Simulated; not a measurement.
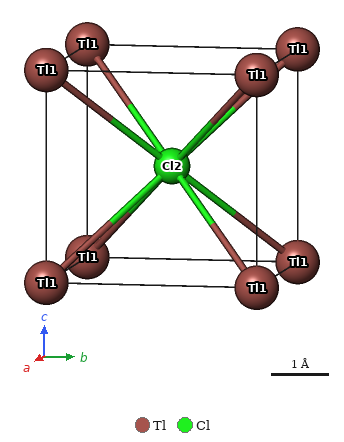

Fig. 1: The structure as given in the input (ball-and-stick view of the cell of the calculation, seen slightly off an axis; atoms are numbered from 1 in the order of the input). Near neighbours in the crystal (not all of them lie inside the picture): Tl has 8 Cl at 3.26 Å; Cl has 8 Tl at 3.26 Å.

# Two runs on TlCl

System: TlCl (2 atoms in the cell).
Method of run 1: DFT, PBEsol, all-electron LAPW, Dirac equation with spin-orbit coupling; levels at fixed fractional wave vectors of a strained or displaced cell.

The structure derives from an entry of the Crystallography Open Database. Text and figures count atoms from 1; the logs count them from 0 in places.

**The input, run 1**
```yaml
crystal:
  lattice:
    - [3.7692376585, 0.0, 0.0]
    - [0.0, 3.7692376585, 0.0]
    - [0.0, 0.0, 3.7692376585]
  atoms:
    - { symbol: Tl, position: [0.0, 0.0, 0.0] }
    - { symbol: Cl, position: [0.5, 0.5, 0.5] }
kpoints:
  mp_grid: { grid: [6, 6, 6] }
scf:
  occupations: { method: fixed }
  convergence: { dr2_threshold: 1.0e-10 }
hamiltonian:
  xc: pbesol
  pseudopotentials: { kind: all_electron, lapw: { basis_error: 0.0005 } }
magnetization:
  noncollinear: true
  spin_orbit: true
output:
  forces: true
  stress: true
  eigenstates:
    kpoints:
      - [0.0, 0.0, 0.0]
      - [0.5, 0.5, 0.5]
      - [0.0, 0.0, 0.5]
      - [0.0, 0.5, 0.0]
      - [0.5, 0.0, 0.0]
      - [-0.5, -0.5, 0.0]
      - [-0.5, 0.0, -0.5]
      - [0.0, -0.5, -0.5]
  eigenvalues: true
```

Command:
```bash
dft run input.yaml --threads 1 --pin off --max-ram 3072MiB --backend cpu --events-out ev --progress --plain --runs-dir out
```

Hardware: 1 thread of Arm Neoverse V1, 24 GiB of memory available, shared host.

**Output, shortened to warnings, some set-up lines, iterations and results (run 1)**
```
Basis set: ecut = 162.9582633492099 eV, 251 PW (Γ), exchange–correlation at level 2
Symmetry: 48 space group operations + 48 with time reversal
k-points: 20 of 216
Initial density: superposition of atomic densities (chi_scale 0.1, normalization cell, long waves kept (reshape's long-wave potential 0.01 eV rms))
[...]
SCF iter   1: F=—  HF=-564337.922218 eV  |F-HF|=—  |Δ(HF+E_count)|=         —  Δρ=1.97e-2  dr2=5.37e-1  dr2_m=0.00e0 (ungated)  ethr=1.07e-3  |M|=0.00e0 ∫|m|=0.00e0 μB  …
SCF iter   2: F=—  HF=-564337.679374 eV  |F-HF|=—  |Δ(HF+E_count)|=   2.43e-1  Δρ=1.25e-2  dr2=2.29e-1  dr2_m=0.00e0 (ungated)  ethr=1.07e-3  |M|=0.00e0 ∫|m|=0.00e0 μB  …
SCF iter   3: F=—  HF=-564337.602055 eV  |F-HF|=—  |Δ(HF+E_count)|=   7.73e-2  Δρ=5.67e-3  dr2=5.11e-2  dr2_m=0.00e0 (ungated)  ethr=4.57e-4  |M|=0.00e0 ∫|m|=0.00e0 μB  …
SCF iter   4: F=—  HF=-564337.597701 eV  |F-HF|=—  |Δ(HF+E_count)|=         —  Δρ=1.11e-3  dr2=1.78e-3  dr2_m=0.00e0 (ungated)  ethr=3.57e-6  |M|=0.00e0 ∫|m|=0.00e0 μB  …
SCF iter   5: F=—  HF=-564337.597422 eV  |F-HF|=—  |Δ(HF+E_count)|=   2.80e-4  Δρ=4.18e-4  dr2=1.53e-4  dr2_m=0.00e0 (ungated)  ethr=3.56e-6  |M|=0.00e0 ∫|m|=0.00e0 μB  …
SCF iter   6: F=—  HF=-564337.597248 eV  |F-HF|=—  |Δ(HF+E_count)|=   1.73e-4  Δρ=1.53e-4  dr2=1.32e-5  dr2_m=0.00e0 (ungated)  ethr=3.07e-7  |M|=0.00e0 ∫|m|=0.00e0 μB  …
SCF iter   7: F=—  HF=-564337.597259 eV  |F-HF|=—  |Δ(HF+E_count)|=   1.05e-5  Δρ=4.44e-5  dr2=1.83e-6  dr2_m=0.00e0 (ungated)  ethr=2.65e-8  |M|=0.00e0 ∫|m|=0.00e0 μB  …
SCF iter   8: F=—  HF=-564337.597260 eV  |F-HF|=—  |Δ(HF+E_count)|=   8.91e-7  Δρ=7.69e-6  dr2=5.20e-8  dr2_m=0.00e0 (ungated)  ethr=3.66e-9  |M|=0.00e0 ∫|m|=0.00e0 μB  …
SCF iter   9: F=—  HF=-564337.597259 eV  |F-HF|=—  |Δ(HF+E_count)|=   1.04e-8  Δρ=3.14e-6  dr2=6.27e-9  dr2_m=0.00e0 (ungated)  ethr=1.04e-10  |M|=0.00e0 ∫|m|=0.00e0 μB  …
SCF iter  10: F=—  HF=-564337.597259 eV  |F-HF|=—  |Δ(HF+E_count)|=   8.85e-9  Δρ=9.78e-7  dr2=4.28e-10  dr2_m=0.00e0 (ungated)  ethr=1.25e-11  |M|=0.00e0 ∫|m|=0.00e0 μB  …
SCF iter  11: F=-564337.597259 eV  HF=-564337.597259 eV  |F-HF|=6.98e-10  |Δ(HF+E_count)|=  8.15e-10  Δρ=1.64e-7  dr2=8.80e-12  dr2_m=0.00e0 (ungated)  ethr=1.05e-11 …
SCF 1 converged in 11 iterations: F = -564337.597259 eV  dr2 = 8.80e-12
NSCF: frozen V_eff on 8 k-points
SCF converged after 11 iterations
Magnetization: |M| = 0.0000 μB,  M = (+0.0000, +0.0000, +0.0000) μB
Absolute magnetization: 0.0000 μB (∫|m|)
  site 0: m = (+0.0000, +0.0000, +0.0000) μB, |m| = 0.0000 μB  (R = 1.78 Å)
  site 1: m = (+0.0000, +0.0000, +0.0000) μB, |m| = 0.0000 μB  (R = 1.49 Å)
Free energy (F): -564337.597259 eV
Harris-Foulkes:  -564337.597259 eV  (|F-HF|=6.98e-10)
Internal energy: -564337.597259 eV  (E = F + TS)
E sigma→0 (E₀):  -564337.597259 eV
Fermi energy:    8.865646 eV
--- Per-component energies (eV) ---
  E_band       = -3485.335391
  E_kinetic    = 651375.151245
  E_xc         = -10990.067215
  E_electrostatic = -1204722.681289  (all electrons and nuclei)
  E_smearing   = -0.000000  (= −TS)
  E_closure    = 0.000000  (closes the sum)
  E_atoms      = -564331.212585  (free atoms, spherical and without spin; not in F)
  Σ components = -564337.597259   (vs F -564337.597259, Δ=0.00e0)
  Basis errors (estimates in eV, not in F): energy 1.6e-4 per atom: plane waves 1.4e-4 (7.2e-5 summed), levels above the bands 0.0e0, relativity 4.2e-8, radial functions 2.3e-5, core shells 1.8e-9; eigenvalues (radial functions only) 1.3e-4; not estimated: angular momenta, meshes, grids; target …
--- Forces (eV/Å), atoms counted from 1 ---
  atom   1  Tl     0.00000000     0.00000000     0.00000000
  atom   2  Cl    -0.00000000     0.00000000     0.00000000
  max |Σ_I F_I| component: 2.17e-30 eV/Å
--- Stress (GPa, compression-positive) ---
       -0.203790       0.000000       0.000000
        0.000000      -0.203790       0.000000
        0.000000       0.000000      -0.203790
  P = ⅓ Tr σ = -0.2038 GPa (-2.038 kbar)
```

The input of run 2 differs as follows (lines with − go, lines with + come):
```diff
-    - [3.7692376585, 0.0, 0.0]
-    - [0.0, 3.7692376585, 0.0]
-    - [0.0, 0.0, 3.7692376585]
+    - [3.69678034993, 0.0, 0.0]
+    - [0.0, 3.69678034993, 0.0]
+    - [0.0, 0.0, 3.69678034993]
```

Predict how the results change.

With the same functional and potentials, run 2 lies 7.0 meV per atom higher. The gap on the mesh goes from 1.25 to 0.96 eV. The pressure goes from −0.20 to 1.80 GPa. The volume per atom goes from 26.78 to 25.26 Å³. The cell is scaled evenly with the atoms at fixed fractional positions, so −ΔP/Δ ln V estimates the bulk modulus midway between the two volumes: about 34 GPa. The number of SCF iterations is the same.

**Output, shortened to warnings, some set-up lines, iterations and results (run 2)**
```
Basis set: ecut = 170.0789888329776 eV, 251 PW (Γ), exchange–correlation at level 2
Symmetry: 48 space group operations + 48 with time reversal
k-points: 20 of 216
Initial density: superposition of atomic densities (chi_scale 0.1, normalization cell, long waves kept (reshape's long-wave potential 0.00 eV rms))
[...]
SCF iter   1: F=—  HF=-564337.870250 eV  |F-HF|=—  |Δ(HF+E_count)|=         —  Δρ=1.96e-2  dr2=4.82e-1  dr2_m=0.00e0 (ungated)  ethr=9.65e-4  |M|=0.00e0 ∫|m|=0.00e0 μB  …
SCF iter   2: F=—  HF=-564337.657114 eV  |F-HF|=—  |Δ(HF+E_count)|=   2.13e-1  Δρ=1.24e-2  dr2=2.04e-1  dr2_m=0.00e0 (ungated)  ethr=9.64e-4  |M|=0.00e0 ∫|m|=0.00e0 μB  …
SCF iter   3: F=—  HF=-564337.587825 eV  |F-HF|=—  |Δ(HF+E_count)|=   6.93e-2  Δρ=5.58e-3  dr2=4.45e-2  dr2_m=0.00e0 (ungated)  ethr=4.09e-4  |M|=0.00e0 ∫|m|=0.00e0 μB  …
SCF iter   4: F=—  HF=-564337.583999 eV  |F-HF|=—  |Δ(HF+E_count)|=         —  Δρ=1.06e-3  dr2=1.41e-3  dr2_m=0.00e0 (ungated)  ethr=2.82e-6  |M|=0.00e0 ∫|m|=0.00e0 μB  …
SCF iter   5: F=—  HF=-564337.583369 eV  |F-HF|=—  |Δ(HF+E_count)|=   6.30e-4  Δρ=4.18e-4  dr2=1.32e-4  dr2_m=0.00e0 (ungated)  ethr=2.82e-6  |M|=0.00e0 ∫|m|=0.00e0 μB  …
SCF iter   6: F=—  HF=-564337.583282 eV  |F-HF|=—  |Δ(HF+E_count)|=   8.72e-5  Δρ=1.51e-4  dr2=1.19e-5  dr2_m=0.00e0 (ungated)  ethr=2.63e-7  |M|=0.00e0 ∫|m|=0.00e0 μB  …
SCF iter   7: F=—  HF=-564337.583290 eV  |F-HF|=—  |Δ(HF+E_count)|=   8.33e-6  Δρ=4.29e-5  dr2=1.64e-6  dr2_m=0.00e0 (ungated)  ethr=2.39e-8  |M|=0.00e0 ∫|m|=0.00e0 μB  …
SCF iter   8: F=—  HF=-564337.583291 eV  |F-HF|=—  |Δ(HF+E_count)|=   5.98e-7  Δρ=7.24e-6  dr2=4.15e-8  dr2_m=0.00e0 (ungated)  ethr=3.28e-9  |M|=0.00e0 ∫|m|=0.00e0 μB  …
SCF iter   9: F=—  HF=-564337.583291 eV  |F-HF|=—  |Δ(HF+E_count)|=   5.82e-9  Δρ=2.58e-6  dr2=3.82e-9  dr2_m=0.00e0 (ungated)  ethr=8.30e-11  |M|=0.00e0 ∫|m|=0.00e0 μB  …
SCF iter  10: F=—  HF=-564337.583291 eV  |F-HF|=—  |Δ(HF+E_count)|=   1.06e-8  Δρ=7.60e-7  dr2=2.34e-10  dr2_m=0.00e0 (ungated)  ethr=1.04e-11 (applied; sched 7.63e-12)  …
SCF iter  11: F=-564337.583291 eV  HF=-564337.583291 eV  |F-HF|=5.82e-10  |Δ(HF+E_count)|=   1.05e-9  Δρ=1.27e-7  dr2=4.83e-12  dr2_m=0.00e0 (ungated)  ethr=1.03e-11 …
SCF 1 converged in 11 iterations: F = -564337.583291 eV  dr2 = 4.83e-12
NSCF: frozen V_eff on 8 k-points
SCF converged after 11 iterations
Magnetization: |M| = 0.0000 μB,  M = (+0.0000, +0.0000, +0.0000) μB
Absolute magnetization: 0.0000 μB (∫|m|)
  site 0: m = (+0.0000, +0.0000, +0.0000) μB, |m| = 0.0000 μB  (R = 1.75 Å)
  site 1: m = (+0.0000, +0.0000, +0.0000) μB, |m| = 0.0000 μB  (R = 1.46 Å)
Free energy (F): -564337.583291 eV
Harris-Foulkes:  -564337.583291 eV  (|F-HF|=5.82e-10)
Internal energy: -564337.583291 eV  (E = F + TS)
E sigma→0 (E₀):  -564337.583291 eV
Fermi energy:    9.941259 eV
--- Per-component energies (eV) ---
  E_band       = -3441.190489
  E_kinetic    = 651377.065472
  E_xc         = -10990.616423
  E_electrostatic = -1204724.032340  (all electrons and nuclei)
  E_smearing   = -0.000000  (= −TS)
  E_closure    = 0.000000  (closes the sum)
  E_atoms      = -564331.212585  (free atoms, spherical and without spin; not in F)
  Σ components = -564337.583291   (vs F -564337.583291, Δ=0.00e0)
  Basis errors (estimates in eV, not in F): energy 1.6e-4 per atom: plane waves 1.4e-4 (7.3e-5 summed), levels above the bands 0.0e0, relativity 4.2e-8, radial functions 1.6e-5, core shells 3.3e-9; eigenvalues (radial functions only) 1.6e-4; not estimated: angular momenta, meshes, grids; target …
--- Forces (eV/Å), atoms counted from 1 ---
  atom   1  Tl     0.00000000    -0.00000000    -0.00000000
  atom   2  Cl     0.00000000    -0.00000000     0.00000000
  max |Σ_I F_I| component: 1.14e-29 eV/Å
--- Stress (GPa, compression-positive) ---
        1.799676      -0.000000       0.000000
       -0.000000       1.799676       0.000000
        0.000000       0.000000       1.799676
  P = ⅓ Tr σ = 1.7997 GPa (17.997 kbar)
```

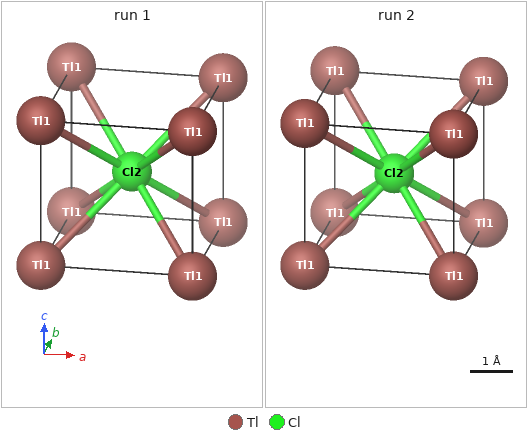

Fig. 2: The two input geometries at one scale (ball-and-stick view of the cell of the calculation, seen at an oblique angle). No atom moves by more than 0.005 Å relative to the cell. The volume changes by −5.7 %, with a = b = c 3.769 → 3.697 Å (−1.9 %). Among the contacts that change: Tl1–Cl2 3.264 → 3.202 Å.

**The two runs side by side**

| quantity | run 1 | run 2 |
| --- | --- | --- |
| outcome | converged | converged |
| free energy per atom (eV) | −282168.7986 | −282168.7916 |
| gap on the mesh (eV) | 1.25 | 0.96 |
| net moment of the cell (μB) | 0.00 | 0.00 |
| absolute moment of the cell (μB) | 0.00 | 0.00 |
| pressure (GPa) | −0.20 | 1.80 |
| volume per atom (Å³) | 26.78 | 25.26 |
| largest force (eV/Å) | 0.000 | 0.000 |
| SCF iterations | 11 | 11 |
| irreducible k-points | 20 | 20 |
| plane waves at Γ | 251 | 251 |
| wall time (shared host) | 70 s | 69 s |
